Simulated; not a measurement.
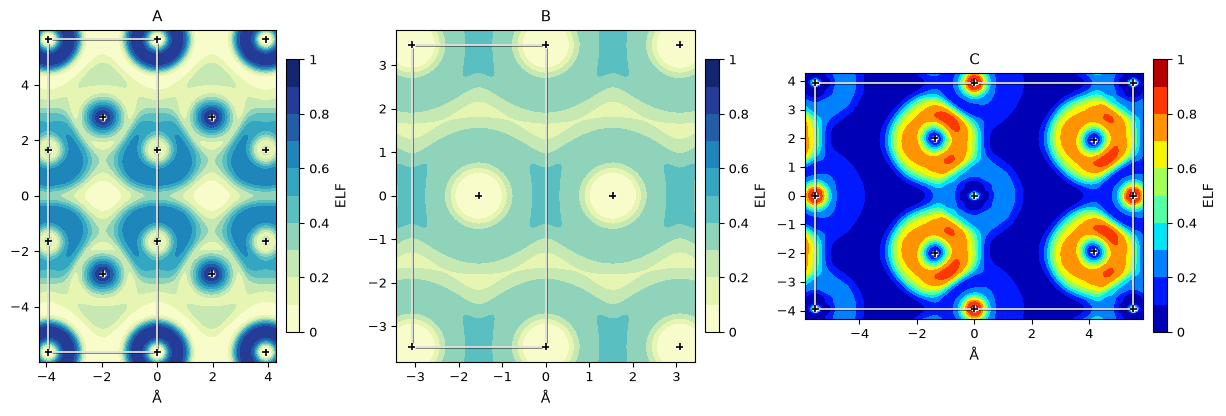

The ELF of 3 systems, each on a plane through atoms (crosses mark nuclei in the plane).

Method: DFT PBEsol, scalar-relativistic, plane waves, PAW.

System 1: Sn, the (011) plane of the conventional cell. Space group I4/mmm; computed pressure about −3 GPa in this cell.

```yaml
crystal:
  lattice:
    - [3.08201, 0.00000, 0.00000]
    - [0.00000, 3.08201, 0.00000]
    - [0.00000, 0.00000, 6.21385]
  atoms:
    - { symbol: Sn, position: [0.00000, 0.00000, 0.00000] }
    - { symbol: Sn, position: [0.50000, 0.50000, 0.50000] }
```

System 2: GaCuSe2, the (110) plane of the conventional cell. Space group I-42d; computed without spin polarisation.

```cif
data_structure
_symmetry_space_group_name_H-M 'P 1'
_symmetry_Int_Tables_number 1
_cell_length_a 5.5697
_cell_length_b 5.5697
_cell_length_c 11.0744
_cell_angle_alpha 90.000
_cell_angle_beta 90.000
_cell_angle_gamma 90.000
_cell_volume 343.55
loop_
_atom_site_label
_atom_site_type_symbol
_atom_site_fract_x
_atom_site_fract_y
_atom_site_fract_z
_atom_site_occupancy
Ga1 Ga 0.00000 0.00000 0.50000 1
Ga2 Ga 0.50000 0.50000 0.00000 1
Ga3 Ga 0.50000 0.00000 0.25000 1
Ga4 Ga 0.00000 0.50000 0.75000 1
Cu1 Cu 0.00000 0.00000 0.00000 1
Cu2 Cu 0.50000 0.50000 0.50000 1
Cu3 Cu 0.00000 0.50000 0.25000 1
Cu4 Cu 0.50000 0.00000 0.75000 1
Se1 Se 0.24180 0.25000 0.12500 1
Se2 Se 0.74180 0.75000 0.62500 1
Se3 Se 0.75000 0.25820 0.37500 1
Se4 Se 0.25000 0.75820 0.87500 1
Se5 Se 0.25820 0.25000 0.62500 1
Se6 Se 0.75820 0.75000 0.12500 1
Se7 Se 0.25000 0.74180 0.37500 1
Se8 Se 0.75000 0.24180 0.87500 1
```

System 3: SrFe2As2, the (100) plane of the conventional cell. Space group I4/mmm; computed without spin polarisation.

```cif
data_structure
_symmetry_space_group_name_H-M 'P 1'
_symmetry_Int_Tables_number 1
_cell_length_a 3.9203
_cell_length_b 3.9203
_cell_length_c 11.2802
_cell_angle_alpha 90.000
_cell_angle_beta 90.000
_cell_angle_gamma 90.001
_cell_volume 173.36
loop_
_atom_site_label
_atom_site_type_symbol
_atom_site_fract_x
_atom_site_fract_y
_atom_site_fract_z
_atom_site_occupancy
Sr1 Sr 0.00000 0.00000 0.00000 1
Sr2 Sr 0.50000 0.50000 0.50000 1
Fe1 Fe 0.00000 0.50000 0.25000 1
Fe2 Fe 0.50000 0.00000 0.75000 1
Fe3 Fe 0.50000 0.00000 0.25000 1
Fe4 Fe 0.00000 0.50000 0.75000 1
As1 As 0.00000 0.00000 0.35399 1
As2 As 0.50000 0.50000 0.85399 1
As3 As 0.50000 0.50000 0.14601 1
As4 As 0.00000 0.00000 0.64601 1
```

Q: Which map belongs to which system?

A: Panel A is system 3, SrFe2As2: the plane holds Sr, Fe and As. Fe–As (2.28 Å): the ELF is about 0.45 at the midpoint. Panel B is system 1, Sn: the plane holds Sn. Sn–Sn (3.08 Å): the ELF is about 0.45 at the midpoint. Panel C is system 2, GaCuSe2: the plane holds Ga, Cu and Se. Cu–Se (2.38 Å): the ELF is about 0.45 at the midpoint.

Wall-clock times: PBEsol single point, 29 s on one thread of Arm Neoverse V1; PBEsol cell relaxation (2 runs, 5 to 8 atoms), 3.1 to 6.8 min each on 1 to 2 threads of Arm Neoverse V2. Launch command of the longest: `dft run input.yaml --threads 2 --pin off --max-ram 5120MiB --backend cpu --events-out ev --progress --plain --runs-dir out`. Each time covers all that its run computed. The hosts were shared with other jobs. The program was a development build.
